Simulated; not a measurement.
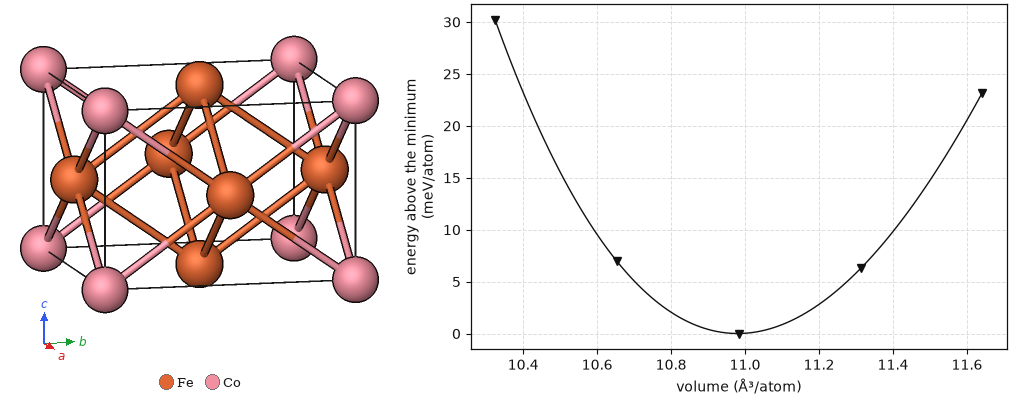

The picture above shows the energy above the minimum against volume for Fe₃Co, space group P4/mmm (No. 123). The conventional cell is drawn beside the plot.

The given structure:
```
Fe Co
1.0
     3.96737    0.00000    0.00000
     0.00000    3.96737    0.00000
     0.00000    0.00000    2.79112
Fe Co
3 1
Direct
  0.50000 0.50000 0.00000
  0.50000 0.00000 0.50000
  0.00000 0.50000 0.50000
  0.00000 0.00000 0.00000
```

Method: third-order Birch-Murnaghan fit to density functional energies at scaled volumes of the given relaxed cell, shape and atoms relaxed at each volume (as far as symmetry leaves them free); energies count from the fitted minimum; plane waves with PAW datasets, Γ-centred k mesh. Level: PBEsol, collinear spin. The state reached is ferromagnetic.

- wave cutoff: 420 eV
- k mesh: 10×10×16
- occupations: Gaussian
- smearing width: 0.1 eV

From this curve and the settings, what does the calculation give for the pressure and largest moment at the same points?

The pressure falls from 15.58 GPa at volume 10.324 Å³/atom to −10.63 GPa at 11.642 Å³/atom, and changes sign near 10.98 Å³/atom. The largest moment rises from 2.46 μB at volume 10.324 Å³/atom to 2.64 μB at 11.642 Å³/atom.

| volume (Å³/atom) | pressure (GPa) | largest moment (μB) |
| --- | --- | --- |
| 10.324 | 15.58 | 2.46 |
| 10.654 | 7.09 | 2.50 |
| 10.983 | 0.00 | 2.55 |
| 11.313 | −5.79 | 2.59 |
| 11.642 | −10.63 | 2.64 |

Keep in mind: bands unlocked at the loops exit; forces off the residual converged image; levels loosely converged.

Wall-clock times with 4 atoms in the input, where recorded: PBEsol fixed-volume relaxation (4 runs), 1.8 to 2.6 min each on one thread of virtual AMD Turin (Zen 5); PBEsol cell relaxation, 4.5 min on one thread of Arm Neoverse V1. Launch command: `dft run input.yaml --threads 1 --pin off --max-ram 2560MiB --backend cpu --events-out ev --progress --plain --runs-dir out`. Each time covers all that its run computed. The hosts were shared with other jobs. The program was a development build.
